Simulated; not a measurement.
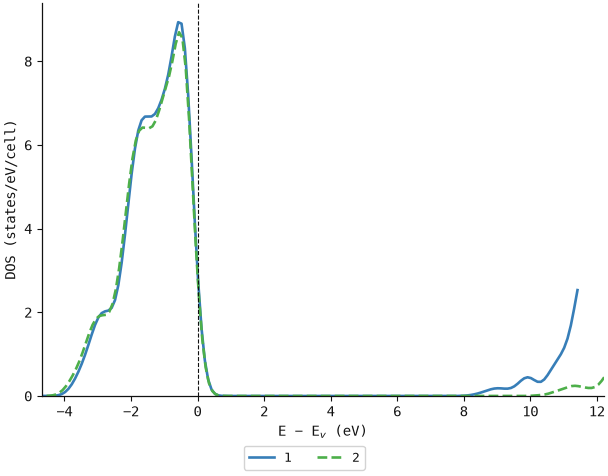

Total densities of states of cubic perovskite-type KMgF$_{3}$, space group Pm-3m (No. 221), 5 atoms in the cell (cubic a = 3.986 Å), by two methods on the same cell. The DOS curves are built from the levels of the k mesh with Gaussians 0.55 eV wide, which also blur the band edges; ripples of that width can come from the mesh. Each is counted from its own valence-band top.

### Which curve is which? The methods: PBE0, r2SCAN.

1 is r2SCAN; 2 is PBE0. r2SCAN gives a gap of 8.27 eV and PBE0 gives a gap of 10.34 eV.

Settings. r2SCAN: built-in PAW, no spin polarisation, no spin-orbit coupling, 7×7×7 k mesh, 500 eV cutoff, Fermi-Dirac smearing of 0.05 eV. PBE0: built-in PAW, no spin polarisation, no spin-orbit coupling, 6×6×6 k mesh, 420 eV cutoff, Fermi-Dirac smearing of 0.05 eV.

Gaps are the smallest over all k points computed. The PAW data sets were made with another functional. LDA, GGA and most meta-GGA functionals understate gaps.

Wall-clock times with 5 atoms in the input: r2SCAN band structure, 5.1 s on 2 threads of Intel Xeon 6975P-C (Granite Rapids); PBE0 band structure, 42 s on one NVIDIA H100 GPU, with 2 threads of AMD EPYC 7R13 (Zen 3). Each time covers all that its run computed. The hosts were shared, so the times are rough. The program was a development build.
